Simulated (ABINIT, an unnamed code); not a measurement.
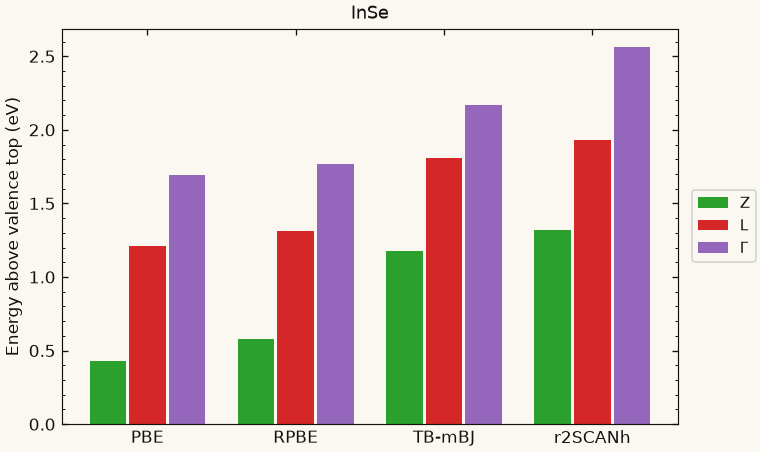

Lowest conduction level at each named k point, counted from the valence-band top at Z, by several methods on one cell of InSe, space group R3m, 4 atoms in the primitive cell; a = 4.000 Å, c = 25.320 Å (hexagonal axes). All runs are without spin-orbit coupling and carry no moments. In reduced coordinates of the cell that was run, Z is (0.5, 0.5, 0.5) and L is (0.5, 0, 0).

```csv
method,program,Z (eV),L (eV),Γ (eV)
PBE,unnamed code,0.43,1.21,1.69
RPBE,unnamed code,0.58,1.31,1.77
TB-mBJ,ABINIT,1.18,1.81,2.17
r2SCANh,unnamed code,1.32,1.93,2.56
```

**What does r2SCAN50 give? It was run as: r2SCAN50, unnamed-code PAW, 4×4×4 k mesh, 500 eV cutoff, Fermi-Dirac smearing of 0.05 eV (unnamed code).**

Exact exchange opens the gap over the semilocal values shown, the highest of which is 1.18 eV (TB-mBJ) at Z. r2SCAN50 gives 3.33 eV at Z, 3.81 eV at L and 4.70 eV at Γ, which is +2.90 eV from PBE at Z.

**Does r2SCAN50 shift these levels rigidly from PBE?**

The shifts are +2.90 eV at Z, +2.60 eV at L and +3.01 eV at Γ, and at points that aren't plotted +2.76 eV (F): over the named points that both runs hold, a spread of 0.41 eV on a mean of 2.82 eV, so one shift describes them only roughly.

**How do the methods rank at Z?**

From low to high: PBE 0.43, RPBE 0.58, TB-mBJ 1.18, r2SCANh 1.32, r2SCAN50 3.33 eV. Too close to rank are TB-mBJ against r2SCANh (different programs, potentials, meshes and cutoffs).

Settings. PBE: unnamed-code NC, 8×8×8 k mesh, 1170 eV cutoff, Fermi-Dirac smearing of 0.05 eV (unnamed code). RPBE: unnamed-code PAW, 8×8×8 k mesh, 420 eV cutoff, Fermi-Dirac smearing of 0.05 eV (unnamed code). TB-mBJ: JTH PAW LDA v2.0, 6×6×6 k mesh, 707 eV cutoff, Fermi-Dirac smearing of 0.05 eV (ABINIT). r2SCANh: unnamed-code PAW, 4×4×4 k mesh, 500 eV cutoff, Fermi-Dirac smearing of 0.05 eV (unnamed code).

These are five of the 24 methods that were run on this cell. The runs come from different programs and meshes, which adds differences of its own. Spin-orbit coupling is left out, which matters for In and Se. RPBE, TB-mBJ, r2SCANh and r2SCAN50: the PAW data sets were made with another functional. LDA, GGA and most meta-GGA functionals understate gaps. r2SCANh and r2SCAN50: the k mesh is coarse, so the values aren't converged, least of all with exact exchange. TB-mBJ: the constant c of TB-mBJ comes from the pseudo density here, which moves gaps by up to 0.3 eV between sets of potentials. In reduced coordinates of the cell that was run, F is (0.5, 0.5, 0).

Wall time of the runs with 4 atoms in the input, where recorded: RPBE band structure, 24 s; PBE band structure, 93 s; r2SCANh band structure, 36 min; r2SCAN50 band structure, 38 min. They ran on 2 threads of Arm Neoverse V2 or Intel Xeon at 2.5 GHz (Skylake/Cascade Lake). Launch command of the longest: `dft run input.yaml --threads 2 --pin off --max-ram 5632MiB --backend cpu --events-out ev --progress --plain --runs-dir out`. This isn't a like-for-like benchmark. The hosts were shared, so the times are rough. The unnamed code was a development build.
